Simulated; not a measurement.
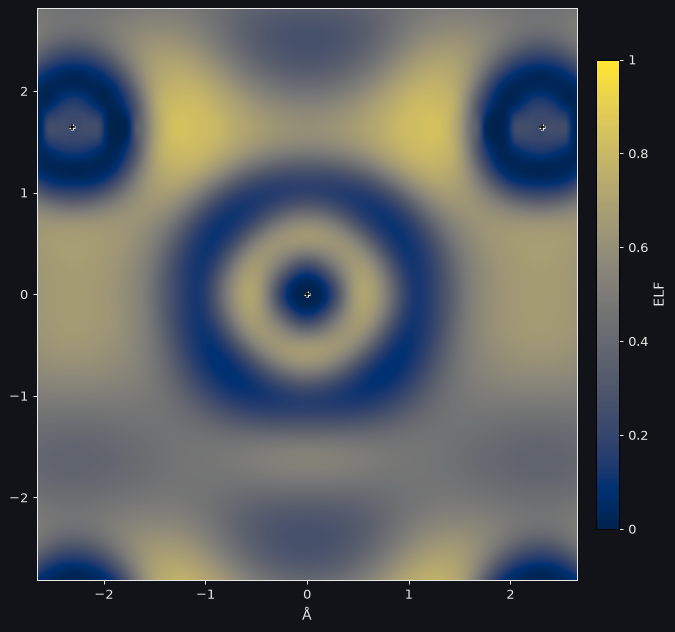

The ELF on a plane through atoms (crosses mark nuclei in the plane).

These are results of DFT PBEsol, scalar-relativistic, plane waves, PAW, not measurements.

Candidates:
A. TiAl, a = 2.85 Å, b = 2.85 Å, c = 4.62 Å, α = 90.00°, β = 90.00°, γ = 120.00°. Space group P-6m2; a cell that goes back to a database of computed crystals (as listed there, or changed since), not necessarily the ambient phase; computed without spin polarisation.
B. AlNi$_{2}$, a = 3.97 Å, b = 3.97 Å, c = 4.91 Å, α = 90.00°, β = 90.00°, γ = 120.00°. Space group P-3m1; a cell that goes back to a database of computed crystals (as listed there, or changed since), not necessarily the ambient phase; computed without spin polarisation.
C. MoS$_{2}$, a = 3.14 Å, b = 3.14 Å, c = 12.58 Å, α = 90.00°, β = 90.00°, γ = 120.00°. Space group P6₃/mmc; computed without spin polarisation.

Which candidate gave the map?

Candidate A: TiAl on the (110) plane of the conventional cell, which holds Ti and Al. Ti–Al (2.84 Å): the ELF is about 0.40 at the midpoint.

Wall times: PBEsol single point (2 runs, 2 to 6 atoms), 4.8 to 42 s each on 1 to 2 threads; PBEsol cell relaxation (6 atoms), 2.1 min on one thread. They ran on Arm Neoverse V2. Each time covers all that its run computed. The hosts were shared, and the program was a development build.
